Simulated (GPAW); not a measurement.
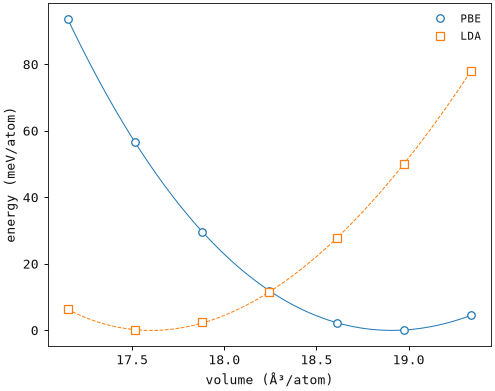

The plot gives the computed energy against volume, with one curve for each functional, for WS₂ (space group P6_3/mmc).

Computed with GPAW 26.7.0: PAW DFT in plane waves, on a grid or in atomic orbitals, no spin polarisation; energies at scaled volumes of the given cell, shape and fractions fixed, counted from the fit's minimum, third-order Birch-Murnaghan fit. All runs: no spin polarisation.

k mesh 6×6×2; occupations Fermi–Dirac; smearing width 0.05 eV; wave cutoff 600 eV.

Settings that differ: PBE: potentials GPAW-PAW-data-sets-(gpaw-data 1.2.1),-other-valence; LDA: potentials JTH-PAW-2.0.

Give the values behind the plot as a table.

PBE:
```json
{"volume (Å³/atom)": "17.15", "energy (meV/atom)": "93.67"}
{"volume (Å³/atom)": "17.52", "energy (meV/atom)": "56.61"}
{"volume (Å³/atom)": "17.88", "energy (meV/atom)": "29.68"}
{"volume (Å³/atom)": "18.25", "energy (meV/atom)": "11.90"}
{"volume (Å³/atom)": "18.61", "energy (meV/atom)": "2.32"}
{"volume (Å³/atom)": "18.97", "energy (meV/atom)": "0.12"}
{"volume (Å³/atom)": "19.34", "energy (meV/atom)": "4.55"}
```

LDA:
```json
{"volume (Å³/atom)": "17.15", "energy (meV/atom)": "6.36"}
{"volume (Å³/atom)": "17.52", "energy (meV/atom)": "0.05"}
{"volume (Å³/atom)": "17.88", "energy (meV/atom)": "2.47"}
{"volume (Å³/atom)": "18.25", "energy (meV/atom)": "11.44"}
{"volume (Å³/atom)": "18.61", "energy (meV/atom)": "27.78"}
{"volume (Å³/atom)": "18.97", "energy (meV/atom)": "50.06"}
{"volume (Å³/atom)": "19.34", "energy (meV/atom)": "78.12"}
```

Note: coarse k mesh; outside data set cut short (LDA); the atomic fractions, and in a volume scan the shape, are frozen while scaling, which makes layered, chain and framework solids too stiff.

Wall-clock times with 6 atoms in the input: PBE equation of state, 5.3 min; LDA equation of state, 6 min. They ran on one thread of Arm Neoverse V1. Each time covers all that its run computed. The hosts were shared, so the times are rough.
